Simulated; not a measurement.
## Two runs on SiO2

System: SiO2 (P1, 24 atoms in the cell).
Method of run 1: DFT PBE, scalar-relativistic, plane waves, PAW, no spin polarisation.

The structure derives from a Materials Project entry. Text and figures count atoms from 1; the logs count them from 0 in places.

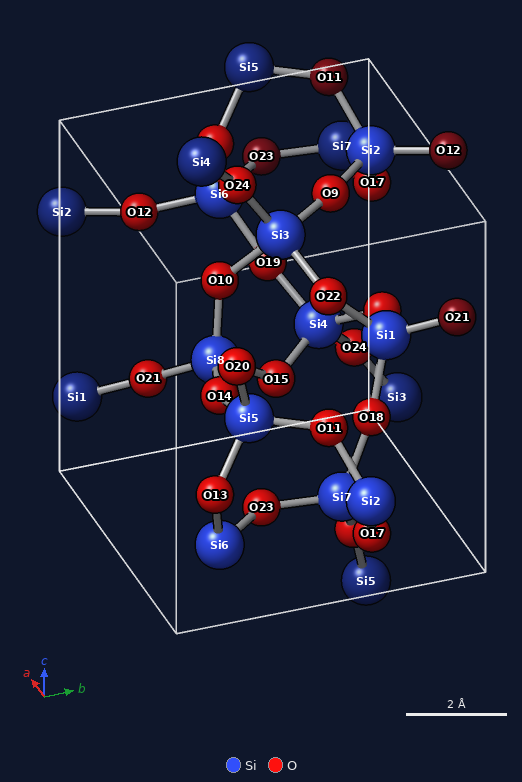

Figure 1. The structure (ball-and-stick view of the cell of the calculation, seen at an oblique angle; neighbours outside the cell are drawn fainter; atoms are numbered from 1 in the order of the input). An atom can appear more than once, as a periodic image. Near neighbours in the periodic cell (some may lie outside the picture): Si has 4 O at 1.58 to 1.72 Å; O has 2 Si at 1.58 to 1.72 Å.

## The input, run 1
```yaml
crystal:
  lattice:
    - [6.6451950459, 0.0, 0.0]
    - [0.0, 6.6451950459, 0.0]
    - [0.0, 0.0, 8.2963837981]
  atoms:
    - { symbol: Si, position: [0.5006236386, 0.8680394635, 0.4671767757] }
    - { symbol: Si, position: [0.572549124, 0.845897072, 0.9644673024] }
    - { symbol: Si, position: [0.7989560249, 0.6392024188, 0.65510592] }
    - { symbol: Si, position: [0.2767653968, 0.5647329931, 0.6555503748] }
    - { symbol: Si, position: [0.8037805646, 0.5392629664, 0.148036219] }
    - { symbol: Si, position: [0.5050869017, 0.3310462075, 0.9616314604] }
    - { symbol: Si, position: [0.2732380963, 0.6392999802, 0.1525018499] }
    - { symbol: Si, position: [0.5673645397, 0.3412131336, 0.4579951587] }
    - { symbol: O, position: [0.6883407907, 0.7592987808, 0.8033708708] }
    - { symbol: O, position: [0.7166562931, 0.4113403029, 0.6030760942] }
    - { symbol: O, position: [0.7065026532, 0.7606815252, 0.1265147713] }
    - { symbol: O, position: [0.5400489533, 0.0839973003, 0.9374178336] }
    - { symbol: O, position: [0.7408548065, 0.4046371903, 0.9827414126] }
    - { symbol: O, position: [0.6876495837, 0.3992360963, 0.2904329802] }
    - { symbol: O, position: [0.336162849, 0.4496306111, 0.4926986951] }
    - { symbol: O, position: [0.3443156566, 0.7964692559, 0.6216810027] }
    - { symbol: O, position: [0.3377020412, 0.7602808644, 0.9965367293] }
    - { symbol: O, position: [0.3891126744, 0.7783424684, 0.3014772857] }
    - { symbol: O, position: [0.3756188425, 0.4372101079, 0.80867924] }
    - { symbol: O, position: [0.0397088521, 0.5884683634, 0.1776486708] }
    - { symbol: O, position: [0.5246519508, 0.1065186941, 0.4657736613] }
    - { symbol: O, position: [0.7269743407, 0.7661818632, 0.4914144191] }
    - { symbol: O, position: [0.3732561717, 0.4161262889, 0.1146978943] }
    - { symbol: O, position: [0.0350822846, 0.588508948, 0.696708276] }
basis:
  ecutwfc: 420
kpoints:
  mp_grid: { grid: [4, 4, 4] }
hamiltonian:
  xc: pbe
scf:
  occupations: { method: fermi_dirac, width: 0.0259 }
output:
  forces: true
  stress: true
  eigenvalues: true
  populations: true
```

Launched with:
```bash
dft run input.yaml --threads 4 --pin off --max-ram 9216MiB --backend cpu --events-out ev --progress --plain --runs-dir out
```

Hardware: 4 threads of Arm Neoverse V1, 24 GiB of memory available, shared host.

## Output, shortened to warnings, some set-up lines, iterations and results (run 1)
```
Basis set: ecut = 420 eV, 7171 PW (Γ), exchange–correlation on 90×90×120 points (8 copies of the dense FFT grid, shifted against one another)
Symmetry: 1 space group operations
k-points: 36 of 64 (time reversal used)
Initial density: superposition of atomic densities (neutral atoms: chi_scale 0, normalization atom), corrected by the library's trained network
[...]
SCF iter   1: F=—  HF=-14188.149691 eV  |F-HF|=—  |Δ(HF+E_count)|=         —  Δρ=2.68e-3  dr2=2.29e-2  ethr=1.77e-3  ⟨swp⟩=6.7  Hψ=15737  notcnv=0  defer=331
SCF iter   2: F=—  HF=-14188.155183 eV  |F-HF|=—  |Δ(HF+E_count)|=   5.49e-3  Δρ=1.17e-3  dr2=3.40e-3  ethr=1.79e-5  ⟨swp⟩=3.0  Hψ=5497  notcnv=0  defer=686
SCF iter   3: F=—  HF=-14188.160359 eV  |F-HF|=—  |Δ(HF+E_count)|=   5.18e-3  Δρ=4.78e-4  dr2=9.09e-4  ethr=2.66e-6  ⟨swp⟩=3.0  Hψ=3993  notcnv=0  defer=686
SCF iter   4: F=—  HF=-14188.160942 eV  |F-HF|=—  |Δ(HF+E_count)|=   5.83e-4  Δρ=1.05e-4  dr2=3.72e-5  ethr=7.10e-7  ⟨swp⟩=2.0  Hψ=4315  notcnv=0  defer=686
SCF iter   5: F=—  HF=-14188.160847 eV  |F-HF|=—  |Δ(HF+E_count)|=   9.56e-5  Δρ=5.79e-5  dr2=8.09e-6  ethr=2.91e-8  ⟨swp⟩=2.0  Hψ=5427  notcnv=0  defer=686
SCF iter   6: F=—  HF=-14188.160846 eV  |F-HF|=—  |Δ(HF+E_count)|=   8.96e-7  Δρ=1.25e-5  dr2=4.72e-7  ethr=6.32e-9  ⟨swp⟩=2.0  Hψ=4669  notcnv=0  defer=686
SCF iter   7: F=-14188.160846 eV  HF=-14188.160846 eV  |F-HF|=1.97e-8  |Δ(HF+E_count)|=   5.38e-8  Δρ=4.13e-6  dr2=4.60e-8  ethr=7.81e-11  ⟨swp⟩=15.9  Hψ=19646  notcnv=0
SCF 1 converged in 7 iterations: F = -14188.160846 eV  dr2 = 4.60e-8
SCF converged after 7 iterations
Free energy (F): -14188.160846 eV
Harris-Foulkes:  -14188.160846 eV  (|F-HF|=1.97e-8)
Internal energy: -14188.160846 eV  (E = F + TS)
E sigma→0 (E₀):  -14188.160846 eV
Fermi energy:    3.608942 eV
--- Per-component energies (eV) ---
  E_band       = -749.275418
  E_kinetic    = 3199.612257
  E_local      = -11015.628388  (includes V_loc(G=0)·N_el)
  E_nonlocal   = 954.220293
  E_hartree    = 4305.254878
  E_xc         = -1628.665749
  E_vxc        = -1890.127913  (∫ρ·V_xc dr)
  E_paw        = -6645.453338  (= ΣΔE_a)
  E_vpaw       = -607.908899  (= ΣTr[D̂ρ^β])
  E_aug_tail   = 0.040730  (compensation charges beyond the density's cutoff)
  E_ewald      = -3357.541530
  E_smearing   = -0.000000  (= −TS)
  E_closure    = -0.000000  (closes the sum)
  Σ components = -14188.160846   (vs F -14188.160846, Δ=0.00e0)
--- Forces (eV/Å), atoms counted from 1 ---
  atom   1  Si    -1.51246175    -1.88101684    -0.04611336
  atom   2  Si    -0.14458355    -0.57054110     0.44257967
  atom   3  Si     0.19380750    -0.95402102    -0.25714020
  atom   4  Si    -0.91562404     0.07612081     1.75991876
  atom   5  Si    -1.09484613    -1.30595995     0.33944239
  atom   6  Si    -0.56497007    -0.22263440    -1.18102839
  atom   7  Si     1.58442478    -0.41447224     2.23513417
  atom   8  Si    -0.30963101     1.54038049    -0.20757261
  atom   9  O      0.21050971    -0.06742194     0.35898985
  atom  10  O     -0.05762580     0.26174991     0.85414623
  atom  11  O     -0.74745370     1.47033819    -1.76515546
  atom  12  O     -0.37116105     1.27319848     0.47739066
  atom  13  O      0.43180262     0.74466339     0.74788786
  atom  14  O      0.85830662     0.65798966     0.01984542
  atom  15  O      1.55268963    -1.74632263    -1.45109001
  atom  16  O      1.47035646     1.06526987    -0.86729138
  atom  17  O      0.94083022     1.80595606    -1.72175053
  atom  18  O     -1.01090790    -0.35999747    -0.11143338
  atom  19  O      0.63890937    -0.66818004     0.00198117
  atom  20  O     -0.50867435    -0.20936617     0.30030832
  atom  21  O     -0.14518385    -0.56522509    -0.23651299
  atom  22  O      0.02117919     0.48208643     0.40763693
  atom  23  O     -0.12157903    -0.83607958     0.37518965
  atom  24  O     -0.39809146     0.42352841    -0.47538641
  max |Σ_I F_I| component: 4.32e-5 eV/Å
--- Stress (GPa, compression-positive) ---
       -4.900631       0.985876      -0.673610
        0.985877      -0.542921      -0.654774
       -0.673610      -0.654774      -3.101701
  P = ⅓ Tr σ = -2.8484 GPa (-28.484 kbar)
--- Löwdin populations: 24 sites ---
  site symbol       q [e]
     0     Si      2.2340
     1     Si      2.2307
     2     Si      2.2340
[...]
```

For run 2 the input was changed thus:
```diff
+  symmetry: { detect: false }
+  mixing: { preconditioner: kerker }
-  populations: true
```

Predict how the results change.

Both reach the same energy, so the change doesn't alter the result. The SCF takes 12 iterations against 7.

## Output, shortened to warnings, some set-up lines, iterations and results (run 2)
```
Basis set: ecut = 420 eV, 7171 PW (Γ), exchange–correlation on 90×90×120 points (8 copies of the dense FFT grid, shifted against one another)
Symmetry: 1 space group operations
k-points: 36 of 64 (time reversal used)
Initial density: superposition of atomic densities (neutral atoms: chi_scale 0, normalization atom), corrected by the library's trained network
[...]
SCF iter   1: F=—  HF=-14188.149691 eV  |F-HF|=—  |Δ(HF+E_count)|=         —  Δρ=2.68e-3  dr2=2.29e-2  ethr=1.77e-3  ⟨swp⟩=6.7  Hψ=15737  notcnv=0  defer=331
SCF iter   2: F=—  HF=-14188.149780 eV  |F-HF|=—  |Δ(HF+E_count)|=   8.81e-5  Δρ=1.16e-3  dr2=6.35e-3  ethr=1.79e-5  ⟨swp⟩=2.1  Hψ=5312  notcnv=0  defer=690
SCF iter   3: F=—  HF=-14188.153339 eV  |F-HF|=—  |Δ(HF+E_count)|=   3.56e-3  Δρ=5.05e-4  dr2=3.28e-3  ethr=4.96e-6  ⟨swp⟩=2.0  Hψ=2641  notcnv=0  defer=186
SCF iter   4: F=—  HF=-14188.157550 eV  |F-HF|=—  |Δ(HF+E_count)|=   4.21e-3  Δρ=2.35e-4  dr2=1.14e-3  ethr=2.56e-6  ⟨swp⟩=3.0  Hψ=3820  notcnv=0  defer=186
SCF iter   5: F=—  HF=-14188.160844 eV  |F-HF|=—  |Δ(HF+E_count)|=   3.29e-3  Δρ=1.97e-4  dr2=3.67e-4  ethr=8.93e-7  ⟨swp⟩=3.5  Hψ=4121  notcnv=0  defer=186
SCF iter   6: F=—  HF=-14188.161010 eV  |F-HF|=—  |Δ(HF+E_count)|=   1.66e-4  Δρ=1.22e-4  dr2=1.01e-4  ethr=2.87e-7  ⟨swp⟩=2.0  Hψ=4370  notcnv=0  defer=186
SCF iter   7: F=—  HF=-14188.160950 eV  |F-HF|=—  |Δ(HF+E_count)|=   6.05e-5  Δρ=4.44e-5  dr2=1.23e-5  ethr=7.86e-8  ⟨swp⟩=2.0  Hψ=4302  notcnv=0  defer=186
SCF iter   8: F=—  HF=-14188.160847 eV  |F-HF|=—  |Δ(HF+E_count)|=   1.03e-4  Δρ=2.89e-5  dr2=3.49e-6  ethr=9.62e-9  ⟨swp⟩=2.1  Hψ=4945  notcnv=0  defer=186
SCF iter   9: F=—  HF=-14188.160846 eV  |F-HF|=—  |Δ(HF+E_count)|=   6.22e-7  Δρ=1.40e-5  dr2=1.06e-6  ethr=2.72e-9  ⟨swp⟩=2.0  Hψ=4567  notcnv=0  defer=186
SCF iter  10: F=—  HF=-14188.160846 eV  |F-HF|=—  |Δ(HF+E_count)|=   2.47e-7  Δρ=4.99e-6  dr2=3.27e-7  ethr=8.26e-10  ⟨swp⟩=2.0  Hψ=4170  notcnv=0  defer=186
SCF iter  11: F=—  HF=-14188.160846 eV  |F-HF|=—  |Δ(HF+E_count)|=   1.46e-7  Δρ=2.94e-6  dr2=1.18e-7  ethr=2.55e-10  ⟨swp⟩=2.0  Hψ=3639  notcnv=0  defer=186
SCF iter  12: F=-14188.160846 eV  HF=-14188.160846 eV  |F-HF|=5.02e-8  |Δ(HF+E_count)|=   6.37e-8  Δρ=2.11e-6  dr2=5.41e-8  ethr=7.81e-11  ⟨swp⟩=13.2  Hψ=11700  notcnv=0
SCF 1 converged in 12 iterations: F = -14188.160846 eV  dr2 = 5.41e-8
SCF converged after 12 iterations
Free energy (F): -14188.160846 eV
Harris-Foulkes:  -14188.160846 eV  (|F-HF|=5.02e-8)
Internal energy: -14188.160846 eV  (E = F + TS)
E sigma→0 (E₀):  -14188.160846 eV
Fermi energy:    3.608897 eV
--- Per-component energies (eV) ---
  E_band       = -749.281014
  E_kinetic    = 3199.613627
  E_local      = -11015.633326  (includes V_loc(G=0)·N_el)
  E_nonlocal   = 954.221049
  E_hartree    = 4305.258339
  E_xc         = -1628.665934
  E_vxc        = -1890.128139  (∫ρ·V_xc dr)
  E_paw        = -6645.453801  (= ΣΔE_a)
  E_vpaw       = -607.909260  (= ΣTr[D̂ρ^β])
  E_aug_tail   = 0.040730  (compensation charges beyond the density's cutoff)
  E_ewald      = -3357.541530
  E_smearing   = -0.000000  (= −TS)
  E_closure    = 0.000000  (closes the sum)
  Σ components = -14188.160846   (vs F -14188.160846, Δ=0.00e0)
--- Forces (eV/Å), atoms counted from 1 ---
  atom   1  Si    -1.51245328    -1.88096610    -0.04601813
  atom   2  Si    -0.14452658    -0.57062328     0.44250934
  atom   3  Si     0.19382274    -0.95406332    -0.25732652
  atom   4  Si    -0.91565181     0.07627368     1.75978270
  atom   5  Si    -1.09485857    -1.30599226     0.33959638
  atom   6  Si    -0.56499059    -0.22255781    -1.18109001
  atom   7  Si     1.58443156    -0.41441749     2.23531168
  atom   8  Si    -0.30963669     1.54030857    -0.20745514
  atom   9  O      0.21044467    -0.06735099     0.35914092
  atom  10  O     -0.05763700     0.26175144     0.85416416
  atom  11  O     -0.74746638     1.47034908    -1.76520111
  atom  12  O     -0.37116851     1.27321094     0.47742276
  atom  13  O      0.43179140     0.74464416     0.74788493
  atom  14  O      0.85835021     0.65803682     0.01972098
  atom  15  O      1.55265783    -1.74629430    -1.45111497
  atom  16  O      1.47038397     1.06516536    -0.86729614
  atom  17  O      0.94081969     1.80596872    -1.72175005
  atom  18  O     -1.01095701    -0.36006162    -0.11155000
  atom  19  O      0.63895282    -0.66824118     0.00210615
  atom  20  O     -0.50867273    -0.20936743     0.30023261
  atom  21  O     -0.14518187    -0.56520354    -0.23654053
  atom  22  O      0.02115978     0.48206270     0.40764241
  atom  23  O     -0.12157637    -0.83610687     0.37515245
  atom  24  O     -0.39805052     0.42352297    -0.47530384
  max |Σ_I F_I| component: 4.83e-5 eV/Å
--- Stress (GPa, compression-positive) ---
       -4.900729       0.985763      -0.673628
        0.985763      -0.543145      -0.654745
       -0.673628      -0.654745      -3.101788
  P = ⅓ Tr σ = -2.8486 GPa (-28.486 kbar)
```

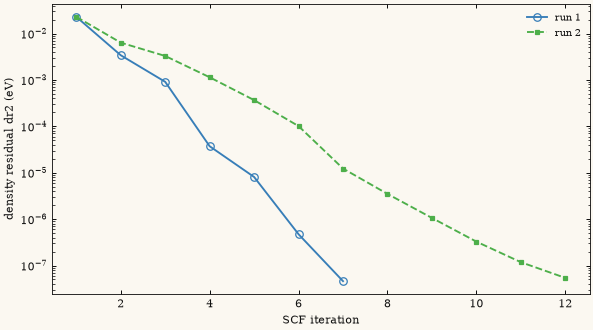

Figure 2. Convergence of the two runs: density residual dr2 against the SCF iteration. Run 1 takes 7 iterations in all, and run 2 takes 12.

## The two runs side by side

```tsv
quantity	run 1	run 2
outcome	converged	converged
free energy per atom (eV)	−591.1734	−591.1734
gap on the mesh (eV)	4.74	4.74
pressure (GPa)	−2.85	−2.85
largest force (eV/Å)	2.771	2.771
SCF iterations	7	12
irreducible k-points	36	36
plane waves at Γ	7171	7171
wall time (shared host)	47 s	38 s
```
